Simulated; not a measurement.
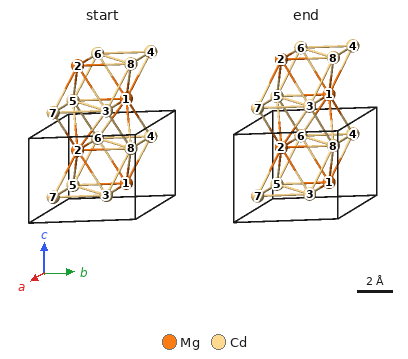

The structure of crystalline MgCd$_{3}$ (set up in P6_3/mmc) before (left) and after (right) a relaxation, at one scale.

A ball-and-stick model of the cell of the calculation, repeated 1 × 1 × 2 with one cell outlined, seen slightly off an axis.

The start goes back to a measured structure.

Theory: DFT, PAW plane waves, PBE.

Input file:
```yaml
crystal:
  lattice:
    - [6.329367, 0.0, 0.0]
    - [-3.164684, 5.481394, 0.0]
    - [0.0, 0.0, 5.122488]
  atoms:
    - { symbol: Mg, position: [0.3333, 0.6667, 0.25] }
    - { symbol: Mg, position: [0.6666, 0.3333, 0.75] }
    - { symbol: Cd, position: [0.833, 0.666, 0.25] }
    - { symbol: Cd, position: [0.167, 0.833, 0.75] }
    - { symbol: Cd, position: [0.334, 0.167, 0.25] }
    - { symbol: Cd, position: [0.167, 0.334, 0.75] }
    - { symbol: Cd, position: [0.833, 0.167, 0.25] }
    - { symbol: Cd, position: [0.666, 0.833, 0.75] }
  symmetry: { tolerance: 0.0003 }
kpoints:
  mp_grid: { grid: [5, 5, 5], shift: [0, 0, 0] }
magnetization:
  spin_polarized: false
scf:
  occupations: { method: cold, width: 0.0388 }
  lower_state_search: "off"
hamiltonian:
  pseudopotentials: { kind: paw }
  xc: pbe
basis:
  ecutwfc: 420
  fft_grid_basis: typed
relax:
  max_steps: 40
  cell: { p_target: 0.0 }
  f_tol: 0.03
output:
  forces: true
  stress: true
  eigenvalues: true
  bader: true
  populations: true
  elf: true
  write_potential: true
  volumetric_format: npy
  dos:
    e_range: [-12, 8]
    de: 0.05
    projected: { site_lists: { Cd: [Cd], Mg: [Mg] } }
checkpoint:
  read: saved_state
```

Command:
```bash
dft run input.yaml --threads 2 --pin off --max-ram 2560MiB --backend cpu --events-out ev --progress --plain --runs-dir out
```

**Describe what moved and what it gained.**

Over 3 accepted moves (5 points after the start) the energy falls by 10.9 meV per atom. The largest force component goes from 0.0018 to 0.0056 eV/Å. The pressure goes from −0.57 to −0.02 GPa. The line search rejected the trial step at point 2 of the run, counted from 0. At 1 point the geometry stayed and the basis and grid were re-selected for the new cell (energy shift of 0.1 meV per atom at most each time). The atoms keep their places relative to the cell (all moves are under 0.005 Å). The drawn cell changes as follows: a = b 6.329 → 6.182 Å (−2.3 %), c 5.122 → 5.325 Å (+4.0 %); the volume changes by −0.8 %. Among the contacts that change: Cd3–Cd5 3.158 → 3.084 Å, Mg1–Cd3 3.165 → 3.091 Å, Cd3–Cd5 (another image) 3.171 → 3.098 Å, Cd3–Cd4 3.148 → 3.208 Å. The space group stays P6_3/mmc (No. 194). The run took roughly 2.5 core-minutes on a shared host.
